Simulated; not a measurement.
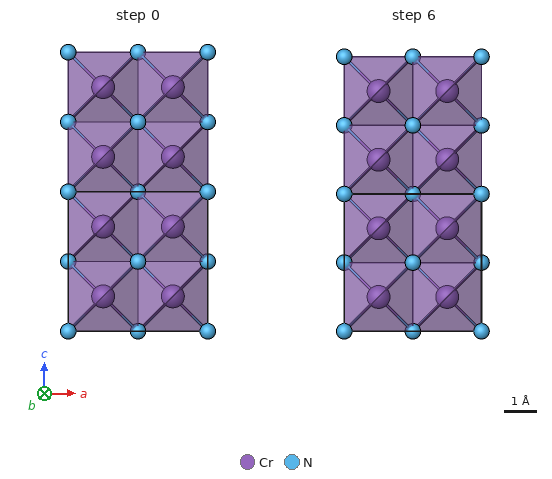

The structure of crystalline CrN (set up in F-43m) before (left) and after (right) a relaxation, at one scale.

The picture is a polyhedral view of the conventional cell (4 times the calculation's cell), repeated 1 × 1 × 2 with one cell outlined, seen along the b axis. Lengths and directions refer to the drawn axes.

The run lets cell and atoms move.

Theory: Kohn-Sham DFT of a periodic cell, PBEsol, built-in PAW.

Input
```yaml
crystal:
  lattice:
    - [0.0, 2.19985822, 2.19985822]
    - [2.19985822, 0.0, 2.19985822]
    - [2.19985822, 2.19985822, 0.0]
  atoms:
    - { symbol: Cr, position: [0.75, 0.75, 0.75], spin: 3.0 }
    - { symbol: "N", position: [0.0, 0.0, 0.0] }
hamiltonian:
  xc: pbesol
  pseudopotentials: { kind: paw }
magnetization:
  spin_polarized: true
kpoints:
  mp_grid: { grid: [10, 10, 10] }
scf:
  occupations: { method: fermi_dirac, width: 0.05 }
output:
  forces: true
  stress: true
  eigenvalues: true
relax:
  f_tol: 0.01
  max_steps: 40
  cell: { stress_tol: 0.05 }
```

Command:
```bash
dft run input.yaml --threads 2 --pin off --max-ram 5632MiB --backend cpu --events-out ev --progress --plain --runs-dir out
```

Question: Summarise the run.

Answer: The atoms keep their places relative to the cell (all moves are under 0.005 Å). The volume changes by −4.8 %, with a = b = c 4.400 → 4.329 Å (−1.6 %). Near-neighbour distances that change, for instance: Cr–N 1.905 → 1.874 Å. The space group stays F-43m (No. 216). After 4 accepted moves (6 points after the start) the energy has fallen by 30.4 meV per cell of the calculation. All forces vanish by symmetry, so only the cell relaxes. The pressure goes from −9.55 to 0.00 GPa. At 2 points the geometry stayed and the basis and grid were re-selected for the new cell (energy shift of 2.5 meV per cell of the calculation at most each time). The run took 18 s on 2 threads of Intel(R) Xeon(R) Platinum 8375C CPU @ 2.90GHz (Ice Lake), with other jobs on the host, peak memory 0.38 GiB.
